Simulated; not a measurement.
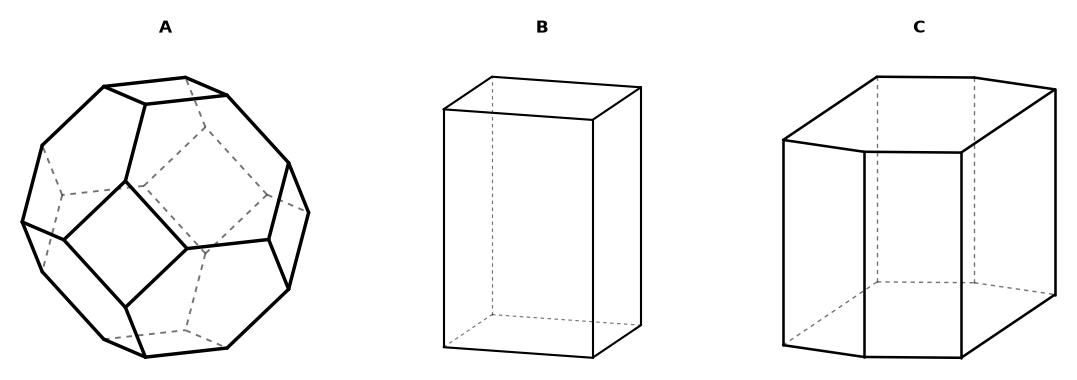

First Brillouin zones computed for the structures below (computed or model cells, partly hypothetical), each scaled to its frame and seen from the same direction (third Cartesian axis up).

Match each zone to its crystal.
1. P2W, Cmc2_1, No. 36, a = 3.15 Å, b = 11.13 Å, c = 4.95 Å, α = 90.00°, β = 90.00°, γ = 90.00°
2. LiF, Fm-3m (No. 225), a = 3.99 Å, b = 3.99 Å, c = 3.99 Å, α = 90.00°, β = 90.00°, γ = 90.00°
3. TiO2, P4₂/mnm (No. 136), a = 4.60 Å, b = 4.60 Å, c = 2.95 Å, α = 90.00°, β = 90.00°, γ = 90.00°

Answer. A is 2 (face-centred cubic, a truncated octahedron); B is 3 (primitive tetragonal, a parallelepiped); C is 1 (base-centred orthorhombic, a hexagonal prism).

Run times: of two of the runs behind this, the shorter took 44 s of wall time and the longer 3 min, on 2 threads of AMD EPYC 7R13 (Zen 3), plus one NVIDIA H100 GPU for one of the runs. Shared hosts; development build.
